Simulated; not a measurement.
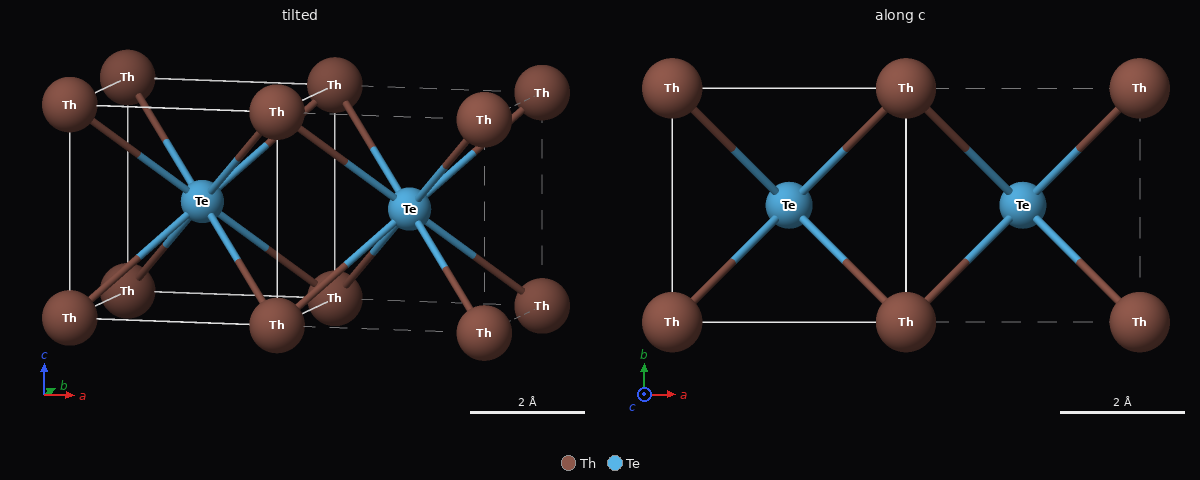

Ball-and-stick representation of a periodic structure, projected slightly off an axis and along the c axis. The structure is repeated 2×1×1 times; solid lines mark one conventional unit cell. Cell: a = 3.787 Å, b = 3.787 Å, c = 3.787 Å, α = 90.00°, β = 90.00°, γ = 90.00°.

In words:

Its composition is ThTe. Its lattice is primitive cubic, its space group Pm-3m (No. 221). Type of structure: caesium chloride (CsCl, B2) type. Content of the cell: 1 Th, 1 Te (Z = 1). Around each Th lie eight Te in a cubic arrangement at about 3.3 Å. Te is coordinated by eight Th in a cubic arrangement at about 3.3 Å. The bonds build a three-dimensional framework.

Shown is a structure as deposited in the Crystallography Open Database, scaled to 97.1 % of the listed volume, as it stood before any relaxation. The program was used for an electronic-structure calculation on it.

At this level of theory the cell isn't at rest (compressed, at 6 GPa), so its distances can differ from those at equilibrium, the more so the softer the solid.

The run behind this (2 atoms in its input) took 14 s of wall time on 2 threads (processor not recorded). The program was a development build.
